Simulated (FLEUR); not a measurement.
# NbRu (C2/m) in FLEUR: further runs

Runs on NbRu. Level: SCAN. Tasks: band structure, equation of state.

Program: FLEUR MaX-R8.1 (later development tree). These are calculated values, not measurements. Logs are shortened: lines on timing, memory, paths and dates and some standing lists are left out, and cuts for length are marked.

## (1) The structure

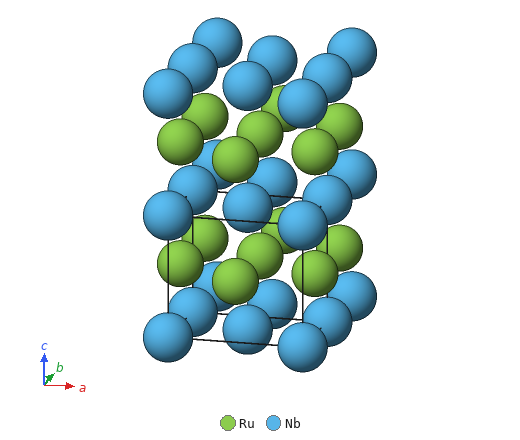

The structure, seen slightly off an axis (ruthenium green, niobium blue).

The cell comes from a database or a generator and needn't be the stable form of this composition.

## (2) Band structure, SCAN

Input file inp.xml:

```xml
<?xml version="1.0" encoding="UTF-8" standalone="no"?>
<fleurInput fleurInputVersion="0.39">
   <comment>
      NbRu                                                                                                
   </comment>
   <calculationSetup>
      <cutoffs Kmax="4.19" Gmax="13.0" GmaxXC="13.0" numbands="0"/>
      <scfLoop itmax="80" minDistance="0.0001" maxIterBroyd="30" imix="Anderson" alpha="0.05" precondParam="0.0" spinf="2.0" sdNocoIR="T"/>
      <coreElectrons ctail="F" frcor="F" kcrel="0" coretail_lmax="0"/>
      <xcFunctional name="LibXC" relativisticCorrections="F">
         <LibXCName exchange="mgga_x_scan" correlation="mgga_c_scan"/>
         <AuxGGA exchange="117" correlation="130"/>
      </xcFunctional>
      <magnetism jspins="1"/>
      <soc l_soc="F" theta="0.0" phi="0.0" spav="F"/>
      <expertModes spex="0" secvar="F"/>
      <geometryOptimization l_f="F" forcealpha="1.0" forcemix="BFGS" epsdisp="0.00001" epsforce="0.00001"/>
      <ldaU l_linMix="F" mixParam="0.05" spinf="1.0"/>
   </calculationSetup>
   <cell>
      <bzIntegration valenceElectrons="29.0" mode="hist" fermiSmearingEnergy="0.00183747">
         <kPointListSelection listName="default-1"/>
         <!-- k-points included here -->
         <xi:include xmlns:xi="http://www.w3.org/2001/XInclude" href="kpts.xml"> </xi:include>
[... 37 lines left out ...]
            <stateOccupation state="(4d5/2)" spinUp="1.200000" spinDown="1.200000"/>
         </electronConfig>
         <energyParameters s="5" p="5" d="4" f="4"/>
         <lo type="SCLO" l="0" n="4" eDeriv="0"/>
         <lo type="SCLO" l="1" n="4" eDeriv="0"/>
         <lo type="SCLO" l="1" n="4" eDeriv="1"/>
         <lo type="SCLO" l="2" n="4" eDeriv="2"/>
         <lo type="SCLO" l="3" n="4" eDeriv="2"/>
      </species>
   </atomSpecies>
   <atomGroups>
      <atomGroup species="Ruthenium (Ru)">
         <relPos label="                   1">1.000/2.000 1.000/2.000 1.000/2.000</relPos>
         <force calculate="T" relaxXYZ="TTT"/>
      </atomGroup>
      <atomGroup species="Niobium (Nb)">
         <relPos label="                   2">.0000000000 .0000000000 .0000000000</relPos>
         <force calculate="T" relaxXYZ="TTT"/>
      </atomGroup>
   </atomGroups>
   <output dos="F" band="F" slice="F">
      <checks vchk="F" cdinf="F"/>
      <bandDOS minEnergy="-.5*Htr" maxEnergy="0.5*Htr" sigma="0.015" storeEVData="T"/>
      <vacuumDOS vacdos="F" integ="F" star="F" nstars="0" locx1="0.0" locy1="0.0" locx2="0.0" locy2="0.0" nstm="0" tworkf="0.0"/>
      <unfoldingBand unfoldBand="F" supercellX="1" supercellY="1" supercellZ="1"/>
      <plotting iplot="0" polar="F">
         <plot TwoD="T" vec1="  1.0  0.0  0.0" vec2="  0.0  1.0  0.0" vec3="  0.0  0.0  1.0" zero="  0.0  0.0  0.0" file="plot"/>
      </plotting>
      <chargeDensitySlicing numkpt="0" minEigenval="0.0" maxEigenval="0.0" nnne="0" pallst="F"/>
      <specialOutput eonly="F"/>
      <moessbauerParams electricFieldGradient="T" isomerShift="T" coreHyperfine="T" valenceHyperfine="T"/>
      <magneticCircularDichroism mcd="F" energyLo="-10.0" energyUp="0.0"/>
   </output>
  <!-- We include the file relax.xml here to enable relaxations (see documentation) -->
  <xi:include xmlns:xi="http://www.w3.org/2001/XInclude" href="relax.xml"> <xi:fallback/> </xi:include>
</fleurInput>
```

Input file crystal.txt:

```
NbRu
&input cartesian=F /
2.3289332520  -1.6371250000  0.0000000000
2.3289332520  1.6371250000  0.0000000000
-0.0144865691  0.0000000000  4.2370870204
1.8897261246
1.0 1.0 1.0

2
44 0.5000000000  0.5000000000  0.5000000000
41 0.0000000000  0.0000000000  0.0000000000

&kpt div1=10 div2=10 div3=6 gamma=T /
```

Input file inp.xml (bands):

```
<?xml version="1.0" encoding="UTF-8" standalone="no"?>
<fleurInput fleurInputVersion="0.39">
   <comment>
      NbRu                                                                                                
   </comment>
   <calculationSetup>
      <cutoffs Kmax="4.19" Gmax="13.0" GmaxXC="13.0" numbands="0"/>
      <scfLoop itmax="80" minDistance="0.0001" maxIterBroyd="30" imix="Anderson" alpha="0.05" precondParam="0.0" spinf="2.0" sdNocoIR="T"/>
      <coreElectrons ctail="F" frcor="F" kcrel="0" coretail_lmax="0"/>
      <xcFunctional name="LibXC" relativisticCorrections="F">
         <LibXCName exchange="mgga_x_scan" correlation="mgga_c_scan"/>
         <AuxGGA exchange="117" correlation="130"/>
      </xcFunctional>
      <magnetism jspins="1"/>
      <soc l_soc="F" theta="0.0" phi="0.0" spav="F"/>
      <expertModes spex="0" secvar="F"/>
      <geometryOptimization l_f="F" forcealpha="1.0" forcemix="BFGS" epsdisp="0.00001" epsforce="0.00001"/>
      <ldaU l_linMix="F" mixParam="0.05" spinf="1.0"/>
   </calculationSetup>
   <cell>
      <bzIntegration valenceElectrons="29.0" mode="hist" fermiSmearingEnergy="0.00183747">
         <kPointListSelection listName="path-1"/>
         <!-- k-points included here -->
         <xi:include xmlns:xi="http://www.w3.org/2001/XInclude" href="kpts.xml"> </xi:include>
      </bzIntegration>
[... 37 lines left out ...]
         </electronConfig>
         <energyParameters s="5" p="5" d="4" f="4"/>
         <lo type="SCLO" l="0" n="4" eDeriv="0"/>
         <lo type="SCLO" l="1" n="4" eDeriv="0"/>
         <lo type="SCLO" l="1" n="4" eDeriv="1"/>
         <lo type="SCLO" l="2" n="4" eDeriv="2"/>
         <lo type="SCLO" l="3" n="4" eDeriv="2"/>
      </species>
   </atomSpecies>
   <atomGroups>
      <atomGroup species="Ruthenium (Ru)">
         <relPos label="                   1">1.000/2.000 1.000/2.000 1.000/2.000</relPos>
         <force calculate="T" relaxXYZ="TTT"/>
      </atomGroup>
      <atomGroup species="Niobium (Nb)">
         <relPos label="                   2">.0000000000 .0000000000 .0000000000</relPos>
         <force calculate="T" relaxXYZ="TTT"/>
      </atomGroup>
   </atomGroups>
   <output dos="F" band="T" slice="F">
      <checks vchk="F" cdinf="F"/>
      <bandDOS minEnergy="-.5*Htr" maxEnergy="0.5*Htr" sigma="0.015" storeEVData="T"/>
      <vacuumDOS vacdos="F" integ="F" star="F" nstars="0" locx1="0.0" locy1="0.0" locx2="0.0" locy2="0.0" nstm="0" tworkf="0.0"/>
      <unfoldingBand unfoldBand="F" supercellX="1" supercellY="1" supercellZ="1"/>
      <plotting iplot="0" polar="F">
         <plot TwoD="T" vec1="  1.0  0.0  0.0" vec2="  0.0  1.0  0.0" vec3="  0.0  0.0  1.0" zero="  0.0  0.0  0.0" file="plot"/>
      </plotting>
      <chargeDensitySlicing numkpt="0" minEigenval="0.0" maxEigenval="0.0" nnne="0" pallst="F"/>
      <specialOutput eonly="F"/>
      <moessbauerParams electricFieldGradient="T" isomerShift="T" coreHyperfine="T" valenceHyperfine="T"/>
      <magneticCircularDichroism mcd="F" energyLo="-10.0" energyUp="0.0"/>
   </output>
  <!-- We include the file relax.xml here to enable relaxations (see documentation) -->
  <xi:include xmlns:xi="http://www.w3.org/2001/XInclude" href="relax.xml"> <xi:fallback/> </xi:include>
</fleurInput>
```

Potentials or basis: all-electron, FLAPW.

Run with:

```console
> inpgen -f crystal.txt -profile fastHighL
> # inp.xml edited to the form shown
> fleur_MPI
> fleur_MPI   # second run, on inp.xml (bands)
```

Standard output:

```text
Welcome to FLEUR        (www.flapw.de)
      MaX-Release 8.1          (www.max-centre.eu)
 func_ids         267         263         267         263
 MetaGGA potential functional detected - V_tau will be computed
 Auxiliary Potential for radial basis: exchange=         117  correlation=         130
The functional 'SCAN exchange of Sun, Ruzsinszky, and Perdew' is an exchange functional, it belongs to the 'MGGA' family and is defined in the reference(s):
[1] J. Sun, A. Ruzsinszky, and J. P. Perdew.,  Phys. Rev. Lett. 115, 036402 (2015)
The functional 'SCAN correlation of Sun, Ruzsinszky, and Perdew' is a correlation functional, it belongs to the 'MGGA' family and is defined in the reference(s):
[1] J. Sun, A. Ruzsinszky, and J. P. Perdew.,  Phys. Rev. Lett. 115, 036402 (2015)
 Using same functional for VXC and EXC

 ========== k-point set info ==========
 Selected k-point list: default-1
 k-point list type: mesh
 10 x 10 x 6
 Number of k points: 172

 ------------Calculation Setup---------------------------
 Number of MPI-tasks      :            1
 Number of PE/node        :            1
 Number of OMP-threads    :            1
 Most efficient MPI parallelization for:
           1           2           4          43          86         172
 Additional eigenvalue parallelization possible
 Number of basis functions:          351
 Approximate size of matrices (H+S) per k-point:         0.002 GB
 --------------------------------------------------------
The functional 'Hammer, Hansen, and Norskov' is an exchange functional, it belongs to the 'GGA' family and is defined in the reference(s):
[... 6 lines left out ...]
 Reset of history
 Reset of history
 Iteration:     1   Distance:      32.62345501 me/bohr^3
The functional 'Hammer, Hansen, and Norskov' is an exchange functional, it belongs to the 'GGA' family and is defined in the reference(s):
[1] B. Hammer, L. B. Hansen, and J. K. Nørskov.,  Phys. Rev. B 59, 7413 (1999)
The functional 'Perdew, Burke & Ernzerhof' is a correlation functional, it belongs to the 'GGA' family and is defined in the reference(s):
[1] J. P. Perdew, K. Burke, and M. Ernzerhof.,  Phys. Rev. Lett. 77, 3865 (1996)
[2] J. P. Perdew, K. Burke, and M. Ernzerhof.,  Phys. Rev. Lett. 78, 1396 (1997)
 Using same functional for VXC and EXC
 Iteration:     2   Distance:      30.66302251 me/bohr^3
The functional 'Hammer, Hansen, and Norskov' is an exchange functional, it belongs to the 'GGA' family and is defined in the reference(s):
[1] B. Hammer, L. B. Hansen, and J. K. Nørskov.,  Phys. Rev. B 59, 7413 (1999)
The functional 'Perdew, Burke & Ernzerhof' is a correlation functional, it belongs to the 'GGA' family and is defined in the reference(s):
[1] J. P. Perdew, K. Burke, and M. Ernzerhof.,  Phys. Rev. Lett. 77, 3865 (1996)
[2] J. P. Perdew, K. Burke, and M. Ernzerhof.,  Phys. Rev. Lett. 78, 1396 (1997)
 Using same functional for VXC and EXC
 Iteration:     3   Distance:      29.05083335 me/bohr^3
The functional 'Hammer, Hansen, and Norskov' is an exchange functional, it belongs to the 'GGA' family and is defined in the reference(s):
[1] B. Hammer, L. B. Hansen, and J. K. Nørskov.,  Phys. Rev. B 59, 7413 (1999)
The functional 'Perdew, Burke & Ernzerhof' is a correlation functional, it belongs to the 'GGA' family and is defined in the reference(s):
[1] J. P. Perdew, K. Burke, and M. Ernzerhof.,  Phys. Rev. Lett. 77, 3865 (1996)
[2] J. P. Perdew, K. Burke, and M. Ernzerhof.,  Phys. Rev. Lett. 78, 1396 (1997)
 Using same functional for VXC and EXC
 Iteration:     4   Distance:      10.10389210 me/bohr^3
The functional 'Hammer, Hansen, and Norskov' is an exchange functional, it belongs to the 'GGA' family and is defined in the reference(s):
[1] B. Hammer, L. B. Hansen, and J. K. Nørskov.,  Phys. Rev. B 59, 7413 (1999)
The functional 'Perdew, Burke & Ernzerhof' is a correlation functional, it belongs to the 'GGA' family and is defined in the reference(s):
[1] J. P. Perdew, K. Burke, and M. Ernzerhof.,  Phys. Rev. Lett. 77, 3865 (1996)
[2] J. P. Perdew, K. Burke, and M. Ernzerhof.,  Phys. Rev. Lett. 78, 1396 (1997)
 Using same functional for VXC and EXC
 Iteration:     5   Distance:       7.52992130 me/bohr^3
The functional 'Hammer, Hansen, and Norskov' is an exchange functional, it belongs to the 'GGA' family and is defined in the reference(s):
[1] B. Hammer, L. B. Hansen, and J. K. Nørskov.,  Phys. Rev. B 59, 7413 (1999)
The functional 'Perdew, Burke & Ernzerhof' is a correlation functional, it belongs to the 'GGA' family and is defined in the reference(s):
[1] J. P. Perdew, K. Burke, and M. Ernzerhof.,  Phys. Rev. Lett. 77, 3865 (1996)
[2] J. P. Perdew, K. Burke, and M. Ernzerhof.,  Phys. Rev. Lett. 78, 1396 (1997)
 Using same functional for VXC and EXC
 Iteration:     6   Distance:       5.31014445 me/bohr^3
The functional 'Hammer, Hansen, and Norskov' is an exchange functional, it belongs to the 'GGA' family and is defined in the reference(s):
[1] B. Hammer, L. B. Hansen, and J. K. Nørskov.,  Phys. Rev. B 59, 7413 (1999)
The functional 'Perdew, Burke & Ernzerhof' is a correlation functional, it belongs to the 'GGA' family and is defined in the reference(s):
[1] J. P. Perdew, K. Burke, and M. Ernzerhof.,  Phys. Rev. Lett. 77, 3865 (1996)
[2] J. P. Perdew, K. Burke, and M. Ernzerhof.,  Phys. Rev. Lett. 78, 1396 (1997)
 Using same functional for VXC and EXC
[... 61 lines left out ...]
[2] J. P. Perdew, K. Burke, and M. Ernzerhof.,  Phys. Rev. Lett. 78, 1396 (1997)
 Using same functional for VXC and EXC
 Iteration:    16   Distance:       0.00161151 me/bohr^3
The functional 'Hammer, Hansen, and Norskov' is an exchange functional, it belongs to the 'GGA' family and is defined in the reference(s):
[1] B. Hammer, L. B. Hansen, and J. K. Nørskov.,  Phys. Rev. B 59, 7413 (1999)
The functional 'Perdew, Burke & Ernzerhof' is a correlation functional, it belongs to the 'GGA' family and is defined in the reference(s):
[1] J. P. Perdew, K. Burke, and M. Ernzerhof.,  Phys. Rev. Lett. 77, 3865 (1996)
[2] J. P. Perdew, K. Burke, and M. Ernzerhof.,  Phys. Rev. Lett. 78, 1396 (1997)
 Using same functional for VXC and EXC
 Iteration:    17   Distance:       0.00030531 me/bohr^3
The functional 'Hammer, Hansen, and Norskov' is an exchange functional, it belongs to the 'GGA' family and is defined in the reference(s):
[1] B. Hammer, L. B. Hansen, and J. K. Nørskov.,  Phys. Rev. B 59, 7413 (1999)
The functional 'Perdew, Burke & Ernzerhof' is a correlation functional, it belongs to the 'GGA' family and is defined in the reference(s):
[1] J. P. Perdew, K. Burke, and M. Ernzerhof.,  Phys. Rev. Lett. 77, 3865 (1996)
[2] J. P. Perdew, K. Burke, and M. Ernzerhof.,  Phys. Rev. Lett. 78, 1396 (1997)
 Using same functional for VXC and EXC
 Iteration:    18   Distance:       0.00010026 me/bohr^3
The functional 'Hammer, Hansen, and Norskov' is an exchange functional, it belongs to the 'GGA' family and is defined in the reference(s):
[1] B. Hammer, L. B. Hansen, and J. K. Nørskov.,  Phys. Rev. B 59, 7413 (1999)
The functional 'Perdew, Burke & Ernzerhof' is a correlation functional, it belongs to the 'GGA' family and is defined in the reference(s):
[1] J. P. Perdew, K. Burke, and M. Ernzerhof.,  Phys. Rev. Lett. 77, 3865 (1996)
[2] J. P. Perdew, K. Burke, and M. Ernzerhof.,  Phys. Rev. Lett. 78, 1396 (1997)
 Using same functional for VXC and EXC
 Iteration:    19   Distance:       0.00010013 me/bohr^3
The functional 'Hammer, Hansen, and Norskov' is an exchange functional, it belongs to the 'GGA' family and is defined in the reference(s):
[1] B. Hammer, L. B. Hansen, and J. K. Nørskov.,  Phys. Rev. B 59, 7413 (1999)
The functional 'Perdew, Burke & Ernzerhof' is a correlation functional, it belongs to the 'GGA' family and is defined in the reference(s):
[1] J. P. Perdew, K. Burke, and M. Ernzerhof.,  Phys. Rev. Lett. 77, 3865 (1996)
[2] J. P. Perdew, K. Burke, and M. Ernzerhof.,  Phys. Rev. Lett. 78, 1396 (1997)
 Using same functional for VXC and EXC
 Iteration:    20   Distance:       0.00001916 me/bohr^3

 ********************************************************************
 Run finished successfully
 Stop message:
   all done
 ********************************************************************
```

Run time: 2.5 min. Hardware: 1 thread of Intel Xeon 6975P-C (Granite Rapids), shared host; peak memory 0.12 GiB.

What came out:

```yaml
Free_energy: -227306.5287 eV
Band_gap_along_the_path: none (metal or under the smearing width)
Valence_electrons_inside_the_program's_atomic_spheres: Ru 14.13; Nb 10.49 (radii Ru 2.34, Nb 2.34 bohr)
```

Levels at the corners of the path, in eV from the Fermi level:
```
point  band 13  band 14  band 15  band 16  band 17  band 18
    Γ    -1.69    -0.61    -0.20     0.79     2.44     3.13
    Y     0.46     1.31     1.63     3.15     3.73     4.24
    F    -2.35    -1.58    -0.73     0.72     1.19     2.16
    L    -2.18    -1.18    -0.08     1.35     1.80     5.58
    I    -3.10    -2.35     1.05     1.35     2.99     3.08
   I1    -3.10    -2.35     1.05     1.35     2.99     3.08
    Z    -1.55    -1.08    -0.70    -0.36    -0.14     1.97
    H    -1.77    -1.70    -1.61     0.52     1.18     1.28
   F1    -2.35    -1.58    -0.73     0.72     1.19     2.16
   H1    -1.77    -1.70    -1.61     0.52     1.18     1.28
   Y1     0.46     1.31     1.63     3.15     3.73     4.24
    X     0.78     1.31     1.77     2.80     3.81     4.57
    Γ    -1.69    -0.61    -0.20     0.79     2.44     3.13
    N    -0.09     0.60     0.91     1.72     2.42     3.40
    M    -2.17    -1.61    -0.73     0.17     2.51     3.75
    Γ    -1.69    -0.61    -0.20     0.79     2.44     3.13
```

Core levels (eV from the Fermi level):
```tsv
atom	levels
1 Ru	1s1/2 -21924.2, 2s1/2 -3148.8, 2p1/2 -2908.8, 2p3/2 -2777.9, 3s1/2 -551.8, 3p1/2 -458.7, 3p3/2 -436.5, 3d3/2 -272.1, 3d5/2 -267.7
2 Nb	1s1/2 -18798.0, 2s1/2 -2626.3, 2p1/2 -2409.4, 2p3/2 -2313.7, 3s1/2 -435.7, 3p1/2 -354.1, 3p3/2 -338.6, 3d3/2 -194.7, 3d5/2 -191.8
```

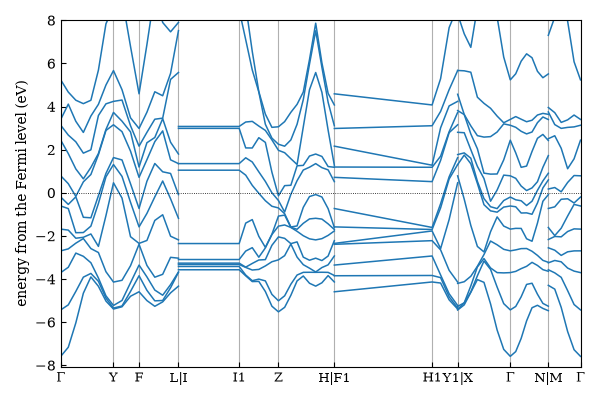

Bands along the path. Deeper bands lie below the picture.

Caveat: the meta-GGA is that of a development version, with a GGA for the radial functions and cores and without core tails.

(Continued in part 2 of 2.)
